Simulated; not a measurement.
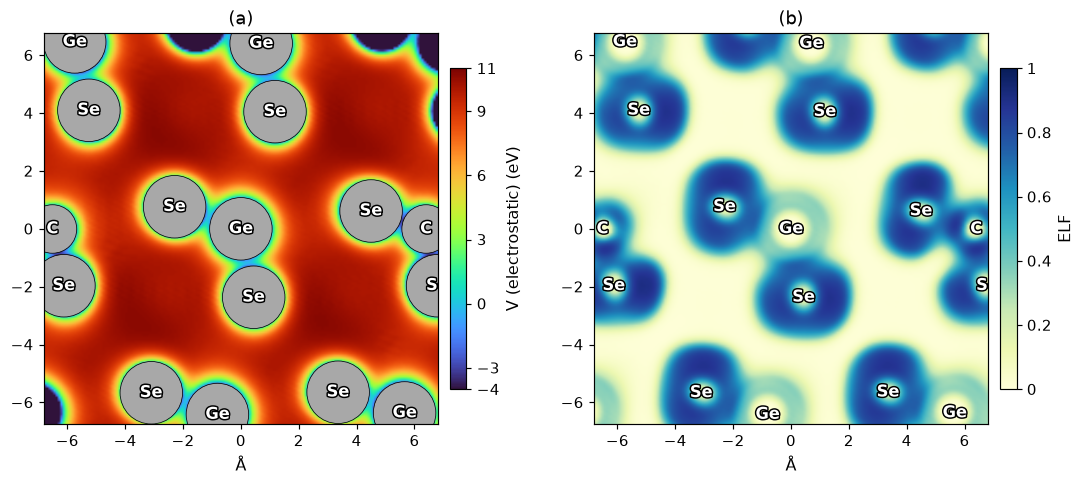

*Ge₁₅CSe₃₂ (cell charge −1, with a compensating background) (cell with a defect). (a) electrostatic potential (local pseudopotential plus Hartree) felt by an electron; (b) electron localisation function on the (11̄0) plane of the calculation cell. Grey discs cover the atomic cores in the potential map.*

The program warned that a starting moment wasn't kept; spin-polarised, but the moments vanished.

These are results of DFT PBE, scalar-relativistic, plane waves, PAW, not measurements.

```xyz
48
Lattice="12.1349 0.0000 0.0000 0.0000 -12.1349 0.0000 -6.0674 6.0674 -9.6514" Properties=species:S:1:pos:R:3 pbc="T T T"
C     9.1012   -3.0337    0.0000
Ge    6.0795    0.0583   -4.8706
Ge    3.0338   -3.0338   -0.0414
Ge   -0.0583    0.0121   -4.7808
Ge    3.0337   -3.0337   -9.6100
Ge    6.1257   -6.0795   -4.7808
Ge    3.0337   -9.1012    0.0000
Ge   -0.0121   -6.1257   -4.8706
Ge   -0.1416   -3.1215   -2.3266
Ge   -3.0373    0.0200   -7.2655
Ge    6.2089   -2.9460   -2.3266
Ge    2.9460    0.1415   -7.3248
Ge   -0.0200   -9.1047   -2.3859
Ge   -3.0303   -6.0874   -7.2655
Ge    6.0874   -9.0977   -2.3859
Ge    3.1215   -6.2090   -7.3248
Se    1.2663   -1.5105   -3.4697
Se   -1.6004    1.5167   -8.4819
Se    7.5393   -1.4414   -3.6660
Se    4.2340    1.7894   -8.6440
Se    1.4084   -7.6204   -3.6300
Se   -1.6039   -4.5457   -8.4429
Se    7.5498   -7.5965   -3.5635
Se    4.4927   -4.5491   -8.4305
Se   -1.5530   -1.4084   -6.0214
Se    1.5183   -4.4927   -1.2209
Se    4.5569   -1.2663   -6.1817
Se    7.8568   -4.2340   -1.0074
Se   -1.5291   -7.5498   -6.0879
Se    1.5218  -10.5309   -1.2084
Se    4.6261   -7.5393   -5.9854
Se    7.5841  -10.5345   -1.1695
Se    1.8335    4.2780   -8.6440
Se    4.6590    1.5531   -3.6300
Se   -4.4670    4.5508   -8.4819
Se   -1.4824    1.5291   -3.5635
Se    1.5747   -1.5183   -8.4305
Se    4.8012   -4.5570   -3.4697
Se   -4.4635   -1.5219   -8.4429
Se   -1.4718   -4.6261   -3.6660
Se   10.3455   -1.8335   -1.0074
Se    7.5965    1.4824   -6.0879
Se    4.5491   -1.5747   -1.2209
Se    1.4414    1.4718   -5.9854
Se   10.6182   -7.6678   -1.1695
Se    7.6205   -4.6590   -6.0214
Se    4.5455   -7.6714   -1.2084
Se    1.5104   -4.8012   -6.1817
```

Q: What does the map show?

A:
- The plane passes through C, Ge and Se nuclei.
- C–Se (2.00 Å): the ELF peaks at about 0.85 between the atoms.
- Ge–Se (2.41 Å): the ELF is about 0.70 at the midpoint.
- The ELF also peaks beside Se, away from the bonds: lone-pair regions.
- Outside the cores the potential energy rises away from the atoms and is highest about 2.5 Å from the nearest atoms; its zero is arbitrary.

Time and hardware: the PBE relaxation behind this (48 atoms in its input) took 15 min of wall time on 4 threads of Arm Neoverse V1, with a peak memory of 7.8 GiB. Command: `dft run input.yaml --threads 4 --pin off --max-ram 10240MiB --backend cpu --events-out ev --progress --plain --runs-dir out`. The host was shared, so the time is rough. The program was a development build.
